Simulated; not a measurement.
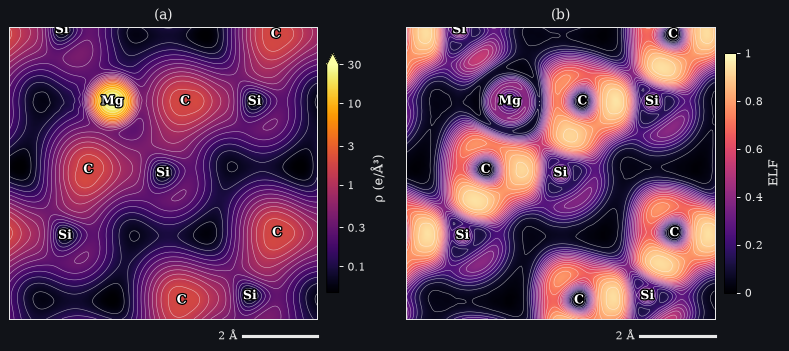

MgSi16C16 (cell charge +2, with a compensating background) (cell with a defect). (a) valence pseudo-density; (b) ELF on the (11̄0) plane of the calculation cell.

Computed with an electronic-structure code, DFT PBE, scalar-relativistic, plane waves, PAW.

In a PAW calculation such maps are meaningful between the atoms, not at the nuclei.

What does the map show?

Answer.
- The section cuts through Si, C and Mg sites.
- Si–C (1.84 Å): ρ is about 0.95 e/Å³ halfway; the ELF peaks at about 0.95 between the atoms; localised, covalent bonding.
- Mg–C (1.95 Å): ρ at the midpoint is about 0.5 e/Å³; the ELF peaks at about 0.75 in the valence shell of C, 0.7 Å from its nucleus, and is about 0.35 at the midpoint.
- Si–C (1.87 Å): ρ is about 0.9 e/Å³ halfway; the ELF peaks at about 0.95 between the atoms.
- Si–C (2.01 Å): ρ at the midpoint is about 0.73 e/Å³; the ELF peaks at about 0.90 between the atoms.
- Between the atoms the lowest density in this plane is 0.05 e/Å³.

Does the calculation give a band gap?

Answer. It is gapped, with a Kohn–Sham gap of 2.6 eV at the computed k-points (the band edges may lie off the mesh, which would make the gap smaller).

Timing: a run of the PBE relaxation behind this (33 atoms in its input) took 31 s of wall time on 4 threads of Intel Xeon Platinum 8488C (Sapphire Rapids), with a peak memory of 1 GiB. Command: `dft run input.yaml --threads 4 --pin off --max-ram 10240MiB --backend cpu --events-out ev --progress --plain --runs-dir out`. The host was shared, and the program was a development build.
